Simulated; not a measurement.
System: SiO₂, space group P6_222 (No. 180).

Structure:
```xyz
9
Lattice="5.0585 0.0000 0.0000 -2.5293 4.3808 0.0000 0.0000 0.0000 5.5417" Properties=species:S:1:pos:R:3 pbc="T T T"
Si    1.2646    2.1904    1.8472
Si   -1.2646    2.1904    3.6945
Si    2.5293    0.0000    0.0000
O    -0.9495    3.4687    4.6181
O     1.5798    0.9121    0.9236
O     0.0000    1.8242    2.7709
O     3.4787    0.9121    4.6181
O     0.9495    3.4687    0.9236
O     2.5293    2.5566    2.7709
```

One of the inputs:
```
crystal:
  lattice:
    - [5.0605144926, 0.0, 0.0]
    - [-2.5302572463, 4.3825341068, 0.0]
    - [0.0, 0.0, 5.5488391988]
  atoms:
    - { symbol: Si, position: [0.5, 0.5, 0.3333333333] }
    - { symbol: Si, position: [0.0, 0.5, 0.6666666667] }
    - { symbol: Si, position: [0.5, 0.0, 0.0] }
    - { symbol: O, position: [0.2081757168, 0.7918242832, 0.8333333333] }
    - { symbol: O, position: [0.4163514336, 0.2081757168, 0.1666666667] }
    - { symbol: O, position: [0.2081757168, 0.4163514336, 0.5] }
    - { symbol: O, position: [0.7918242832, 0.2081757168, 0.8333333333] }
    - { symbol: O, position: [0.5836485664, 0.7918242832, 0.1666666667] }
    - { symbol: O, position: [0.7918242832, 0.5836485664, 0.5] }
basis:
  ecutwfc: 500
kpoints:
  mp_grid: { grid: [6, 6, 4] }
hamiltonian:
  xc: r2scan
scf:
  occupations: { method: gaussian, width: 0.02 }
output:
  forces: true
  stress: true
  eigenvalues: true
  write_density: true
  write_potential: true
  elf: true
  volumetric_format: npy
relax:
  adjacent_minimum: "off"
  f_tol: 0.005
  max_steps: 80
  cell: { stress_tol: 0.05 }
```

Launched with:
```bash
dft run input.yaml --threads 2 --pin off --max-ram 5120MiB --backend cpu --events-out ev --progress --plain --runs-dir out
```

Computed with an electronic-structure code: third-order Birch-Murnaghan fit to density functional energies at scaled volumes of the given relaxed cell, shape and atoms relaxed at each volume (as far as symmetry leaves them free); energies count from the fitted minimum; plane waves with PAW datasets, Γ-centred k mesh. Level: r2SCAN, no spin polarisation.

wave cutoff 500 eV; k mesh 6×6×4; occupations Gaussian; smearing width 0.02 eV.

Describe the result: the energy above the minimum, pressure and gap on the k mesh against volume. The volume takes the values 12.826, 13.236, 13.645, 14.055, 14.464 Å³/atom.

A third-order Birch–Murnaghan fit gives V0 = 13.65 Å³/atom, B0 = 144 GPa. The energy above the minimum is 23.8 meV/atom at volume 12.826 Å³/atom and 20.6 meV/atom at 14.464 Å³/atom; the lowest computed point is at volume 13.645 Å³/atom (0.0 meV/atom), and no other minimum shows. The pressure falls from 9.60 GPa at volume 12.826 Å³/atom to −7.79 GPa at 14.464 Å³/atom, and changes sign near 13.65 Å³/atom. The gap on the k mesh stays open and runs from 6.471 eV at volume 12.826 Å³/atom to 6.022 eV at 14.464 Å³/atom.

```tsv
volume (Å³/atom)	energy above the minimum (meV/atom)	pressure (GPa)	gap on the k mesh (eV)
12.826	23.8	9.60	6.471
13.236	5.8	4.59	6.404
13.645	0.0	0.01	6.301
14.055	5.3	-4.08	6.173
14.464	20.6	-7.79	6.022
```

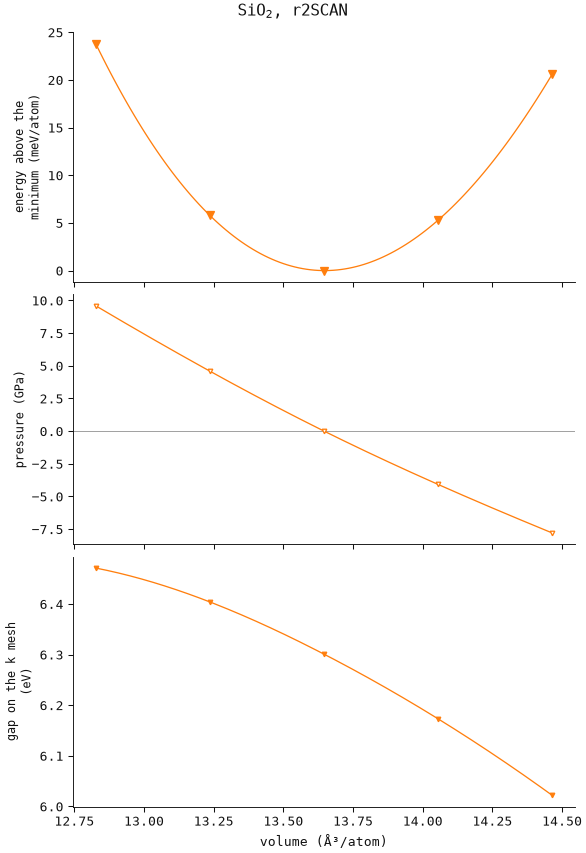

Wall times with 9 atoms in the input, where recorded: r2SCAN cell relaxation, 39 s; r2SCAN fixed-volume relaxation (4 runs), 39 to 43 s each. They ran on 2 threads of Arm Neoverse V1. This isn't a like-for-like benchmark. The hosts were shared with other jobs. The program was a development build.
